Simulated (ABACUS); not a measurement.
**Run report: PtS, geometry relaxation (part 2 of 4)**

PtS (P4₂/mmc, 4 atoms in the cell); Kohn-Sham DFT of a periodic cell, BLYP with D3(BJ)+ABC, PseudoDojo NC SR 0.4.1 PBE standard, no spin polarisation (ABACUS 3.10.1); cutoff 1360.57 eV, 6×6×4 k-mesh, fermi-dirac of 0.05 eV. The structure derives from a Materials Project entry. It belongs to a series of runs on one base structure; here: dispersion = D3(BJ)+ABC.

Geometry of the input (Å; fractional positions):
```
3.4945  0.0000  0.0000
0.0000  3.4945  0.0000
0.0000  0.0000  6.1163
Pt 0.0000  0.5000  0.0000
Pt 0.5000  0.0000  0.5000
S  0.0000  0.0000  0.2500
S  0.0000  0.0000  0.7500
```

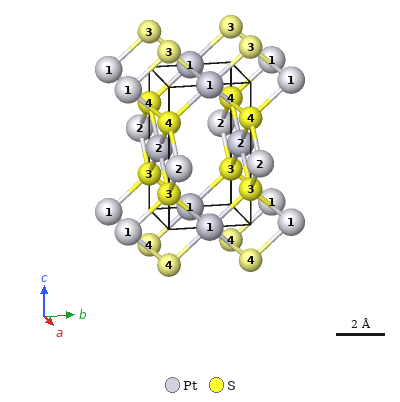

Figure 1. The starting structure (ball-and-stick view of the cell of the calculation, seen slightly off an axis; neighbours outside the cell are drawn fainter; atoms are numbered from 1 in the order of the input). An atom can appear more than once, as a periodic image.

### What the program printed, continued
```
----------------------------------------------------------
 E_KohnSham     -565.9026774107      -7699.5009262407
 E_Harris       -565.9278234144      -7699.8430551736
 E_Fermi        0.9593566515         13.0527168742
----------------------------------------------------------

 LCAO ALGORITHM --------------- ION=   1  ELEC=   6--------------------------------

 Density error is 2.34965639526e-05
----------------------------------------------------------
     Energy           Rydberg                 eV
----------------------------------------------------------
 E_KohnSham     -565.9026779614      -7699.5009337336
 E_Harris       -565.9012342023      -7699.4812903841
 E_Fermi        0.9591848330         13.0503791634
----------------------------------------------------------

 LCAO ALGORITHM --------------- ION=   1  ELEC=   7--------------------------------

 Density error is 4.21003639787e-06
----------------------------------------------------------
     Energy           Rydberg                 eV
----------------------------------------------------------
 E_KohnSham     -565.9026779635      -7699.5009337621
 E_Harris       -565.9030753251      -7699.5063401449
 E_Fermi        0.9592071811         13.0506832250
----------------------------------------------------------

 LCAO ALGORITHM --------------- ION=   1  ELEC=   8--------------------------------

 Density error is 7.11256486097e-07
----------------------------------------------------------
     Energy           Rydberg                 eV
----------------------------------------------------------
 E_KohnSham     -565.9026779635      -7699.5009337625
 E_Harris       -565.9027306194      -7699.5016501828
 E_Fermi        0.9592046946         13.0506493950
----------------------------------------------------------

 LCAO ALGORITHM --------------- ION=   1  ELEC=   9--------------------------------

 Density error is 6.44496674404e-08
----------------------------------------------------------
     Energy           Rydberg                 eV
----------------------------------------------------------
 E_KohnSham     -565.9026779636      -7699.5009337633
 E_KS(sigma->0) -565.9026524326      -7699.5005863970
 E_Harris       -565.9026759032      -7699.5009057307
 E_band         -41.2217518744       -560.8507070345
 E_one_elec     -226.3689625774      -3079.9077414010
 E_Hartree      132.1137151654       1797.4993101991
 E_xc           -106.9783731951      -1455.5154382236
 E_Ewald        -364.3737115511      -4957.5586785029
 E_entropy(-TS) -0.0000510619        -0.0006947326
 E_descf        0.0000000000         0.0000000000
 E_vdwD3        -0.2952947436        -4.0176911022
 E_exx          0.0000000000         0.0000000000
 E_Fermi        0.9592042442         13.0506432669
----------------------------------------------------------

 charge density convergence is achieved
 final etot is -7699.5009338 eV
 EFERMI = 13.050643267 eV

 STATE ENERGY(eV) AND OCCUPATIONS    NSPIN == 1
[... levels at 30 further k points ...]

 correction force for each atom along direction 1 is -3.69982e-14
 correction force for each atom along direction 2 is -3.25625e-14
 correction force for each atom along direction 3 is -6.25056e-14
------------------------------------------------------------------------------------------
 TOTAL-FORCE (eV/Angstrom)
------------------------------------------------------------------------------------------
                       Pt1         0.0000000000         0.0000000000         0.0000000000
                       Pt2         0.0000000000         0.0000000000         0.0000000000
                        S1         0.0000000000         0.0000000000         0.0000000000
                        S2         0.0000000000         0.0000000000         0.0000000000
------------------------------------------------------------------------------------------

----------------------------------------------------------------
 TOTAL-STRESS (KBAR)
----------------------------------------------------------------
        36.3072220370        -0.0000000000         0.0000000000
        -0.0000000000        36.3072220370         0.0000000000
         0.0000000000         0.0000000000        80.3362212521
----------------------------------------------------------------
 TOTAL-PRESSURE: 50.983555 KBAR

 Largest gradient in force is 0.000000 eV/A.
 Threshold is 0.020000 eV/A.

 Largest gradient in stress is 50.983555 kbar.
 Threshold is 0.500000 kbar.

 Relaxation is not converged yet!
CARTESIAN COORDINATES ( UNIT =       1.889726124600 Bohr ).
    atom                   x                   y                   z     mag                  vx                  vy                  vz
tauc_Pt1            0.0000000000        1.7991381919        0.0000000000  0.0000        0.0000000000        0.0000000000        0.0000000000
tauc_Pt2            1.7991381919        0.0000000000        3.1489994113  0.0000        0.0000000000        0.0000000000        0.0000000000
tauc_S1            0.0000000000        0.0000000000        1.5744997057  0.0000        0.0000000000        0.0000000000        0.0000000000
tauc_S2            0.0000000000        0.0000000000        4.7234991170  0.0000        0.0000000000        0.0000000000        0.0000000000

                          Volume (Bohr^3) = 550.285682
                             Volume (A^3) = 81.543828

 Lattice vectors: (Cartesian coordinate: in unit of a_0)
            +3.598276           +0.000000           +0.000000
            +0.000000           +3.598276           +0.000000
            +0.000000           +0.000000           +6.297999
 Reciprocal vectors: (Cartesian coordinate: in unit of 2 pi/a_0)
            +0.277911           -0.000000           +0.000000
            -0.000000           +0.277911           -0.000000
            +0.000000           -0.000000           +0.158781

 -------------------------------------------
 STEP OF RELAXATION : 2
 -------------------------------------------

[... set-up of the moved cell ...]

 LCAO ALGORITHM --------------- ION=   2  ELEC=   1--------------------------------

 Density error is 0.004548043578
----------------------------------------------------------
     Energy           Rydberg                 eV
----------------------------------------------------------
 E_KohnSham     -565.9023109711      -7699.4959405754
 E_Harris       -565.8138685468      -7698.2926196591
 E_Fermi        0.8300500691         11.2934105646
----------------------------------------------------------

[... 6 further cycles ...]
 LCAO ALGORITHM --------------- ION=   2  ELEC=   8--------------------------------

 Density error is 0.000000031589
----------------------------------------------------------
     Energy           Rydberg                 eV
----------------------------------------------------------
 E_KohnSham     -565.9025462163      -7699.4991412505
 E_KS(sigma->0) -565.9024318079      -7699.4975846443
 E_Harris       -565.9025472699      -7699.4991555847
 E_band         -45.7859777522       -622.9501859313
 E_one_elec     -243.0271017956      -3306.5533528456
 E_Hartree      138.0018488647       1877.6114790954
 E_xc           -106.7425356830      -1452.3067042576
 E_Ewald        -353.8610864169      -4814.5270757404
 E_entropy(-TS) -0.0002288168        -0.0031132125
 E_descf        0.0000000000         0.0000000000
 E_vdwD3        -0.2734423688        -3.7203742898
 E_exx          0.0000000000         0.0000000000
 E_Fermi        0.8313920899         11.3116696954
----------------------------------------------------------

 charge density convergence is achieved
 final etot is -7699.49914125053 eV
 EFERMI = 11.31166969543 eV

 STATE ENERGY(eV) AND OCCUPATIONS    NSPIN == 1
[... levels at 30 further k points ...]

 correction force for each atom along direction 1 is 0.000000
 correction force for each atom along direction 2 is -0.000000
 correction force for each atom along direction 3 is -0.000000
------------------------------------------------------------------------------------------
 TOTAL-FORCE (eV/Angstrom)
------------------------------------------------------------------------------------------
                       Pt1         0.0000000000         0.0000000000         0.0000000000
                       Pt2         0.0000000000         0.0000000000         0.0000000000
                        S1         0.0000000000         0.0000000000         0.0000000000
                        S2         0.0000000000         0.0000000000         0.0000000000
------------------------------------------------------------------------------------------

----------------------------------------------------------------
 TOTAL-STRESS (KBAR)
----------------------------------------------------------------
       -45.5431825585        -0.0000000000         0.0000000000
        -0.0000000000       -45.5431825585         0.0000000000
         0.0000000000         0.0000000000       -51.3886041605
----------------------------------------------------------------
 TOTAL-PRESSURE: -47.491656 KBAR

 Largest gradient in force is 0.000000 eV/A.
 Threshold is 0.020000 eV/A.

 Largest gradient in stress is 47.491656 kbar.
 Threshold is 0.500000 kbar.

 Relaxation is not converged yet!
CARTESIAN COORDINATES ( UNIT =       1.889726124600 Bohr ).
    atom                   x                   y                   z     mag                  vx                  vy                  vz
tauc_Pt1            0.0000000000        1.7729655146        0.0000000000  0.0000        0.0000000000        0.0000000000        0.0000000000
tauc_Pt2            1.7729655146        0.0000000000        3.1031898421  0.0000        0.0000000000        0.0000000000        0.0000000000
tauc_S1            0.0000000000        0.0000000000        1.5515949211  0.0000        0.0000000000        0.0000000000        0.0000000000
tauc_S2            0.0000000000        0.0000000000        4.6547847632  0.0000        0.0000000000        0.0000000000        0.0000000000

                          Volume (Bohr^3) = 526.617770
                             Volume (A^3) = 78.036609

 Lattice vectors: (Cartesian coordinate: in unit of a_0)
            +3.545931           +0.000000           +0.000000
            +0.000000           +3.545931           +0.000000
            +0.000000           +0.000000           +6.206380
 Reciprocal vectors: (Cartesian coordinate: in unit of 2 pi/a_0)
            +0.282013           -0.000000           +0.000000
            -0.000000           +0.282013           -0.000000
            +0.000000           -0.000000           +0.161125

 -------------------------------------------
 STEP OF RELAXATION : 3
 -------------------------------------------

[... set-up of the moved cell ...]

 LCAO ALGORITHM --------------- ION=   3  ELEC=   1--------------------------------

 Density error is 0.006728420486
----------------------------------------------------------
     Energy           Rydberg                 eV
----------------------------------------------------------
 E_KohnSham     -565.9050672618      -7699.5334418343
 E_Harris       -566.0481753279      -7701.4805269630
 E_Fermi        0.8937957782         12.1607154323
----------------------------------------------------------

[... 6 further cycles ...]
 LCAO ALGORITHM --------------- ION=   3  ELEC=   8--------------------------------

 Density error is 0.000000044858
----------------------------------------------------------
     Energy           Rydberg                 eV
----------------------------------------------------------
 E_KohnSham     -565.9055734546      -7699.5403289403
 E_KS(sigma->0) -565.9054979936      -7699.5393022402
 E_Harris       -565.9055725829      -7699.5403170797
 E_band         -43.5482014961       -592.5036779996
 E_one_elec     -234.7313099125      -3193.6833138141
 E_Hartree      135.0496260054       1837.4444264422
 E_xc           -106.8563619931      -1453.8553906567
 E_Ewald        -359.0848157875      -4885.5995599909
 E_entropy(-TS) -0.0001509221        -0.0020534003
 E_descf        0.0000000000         0.0000000000
 E_vdwD3        -0.2825608448        -3.8444375204
 E_exx          0.0000000000         0.0000000000
 E_Fermi        0.8925655008         12.1439766488
----------------------------------------------------------

 charge density convergence is achieved
 final etot is -7699.54032894033 eV
 EFERMI = 12.14397664875 eV

 STATE ENERGY(eV) AND OCCUPATIONS    NSPIN == 1
[... levels at 30 further k points ...]

 correction force for each atom along direction 1 is 0.000000
 correction force for each atom along direction 2 is 0.000000
 correction force for each atom along direction 3 is 0.000000
------------------------------------------------------------------------------------------
 TOTAL-FORCE (eV/Angstrom)
------------------------------------------------------------------------------------------
                       Pt1         0.0000000000         0.0000000000         0.0000000000
                       Pt2         0.0000000000         0.0000000000         0.0000000000
                        S1         0.0000000000         0.0000000000         0.0000000000
                        S2         0.0000000000         0.0000000000         0.0000000000
------------------------------------------------------------------------------------------

----------------------------------------------------------------
 TOTAL-STRESS (KBAR)
----------------------------------------------------------------
       -12.9388420104         0.0000000000         0.0000000000
         0.0000000000       -12.9388420104         0.0000000000
         0.0000000000         0.0000000000         3.7766004246
----------------------------------------------------------------
 TOTAL-PRESSURE: -7.367028 KBAR

 Largest gradient in force is 0.000000 eV/A.
 Threshold is 0.020000 eV/A.

 Largest gradient in stress is 7.367028 kbar.
 Threshold is 0.500000 kbar.

 Relaxation is not converged yet!
CARTESIAN COORDINATES ( UNIT =       1.889726124600 Bohr ).
    atom                   x                   y                   z     mag                  vx                  vy                  vz
tauc_Pt1            0.0000000000        1.7729655139        0.0000000000  0.0000        0.0000000000        0.0000000000        0.0000000000
tauc_Pt2            1.7729655139        0.0000000000        3.1031898408  0.0000        0.0000000000        0.0000000000        0.0000000000
tauc_S1            0.0000000000        0.0000000000        1.5515949204  0.0000        0.0000000000        0.0000000000        0.0000000000
tauc_S2            0.0000000000        0.0000000000        4.6547847612  0.0000        0.0000000000        0.0000000000        0.0000000000

                          Volume (Bohr^3) = 526.617769
                             Volume (A^3) = 78.036609

 Lattice vectors: (Cartesian coordinate: in unit of a_0)
            +3.545931           +0.000000           +0.000000
            +0.000000           +3.545931           +0.000000
            +0.000000           +0.000000           +6.206380
 Reciprocal vectors: (Cartesian coordinate: in unit of 2 pi/a_0)
            +0.282013           -0.000000           +0.000000
            -0.000000           +0.282013           -0.000000
            +0.000000           -0.000000           +0.161125

 -------------------------------------------
 STEP OF RELAXATION : 4
 -------------------------------------------

[... set-up of the moved cell ...]

 LCAO ALGORITHM --------------- ION=   4  ELEC=   1--------------------------------

 Density error is 0.002197484927
```

The ABACUS run behind this (4 atoms in its input) needed 29 s of wall time on 4 MPI ranks of Intel Xeon 6975P-C (Granite Rapids). Launch command: `OMP_NUM_THREADS=1 mpirun -np 4 abacus > log`. The host was shared with other jobs.
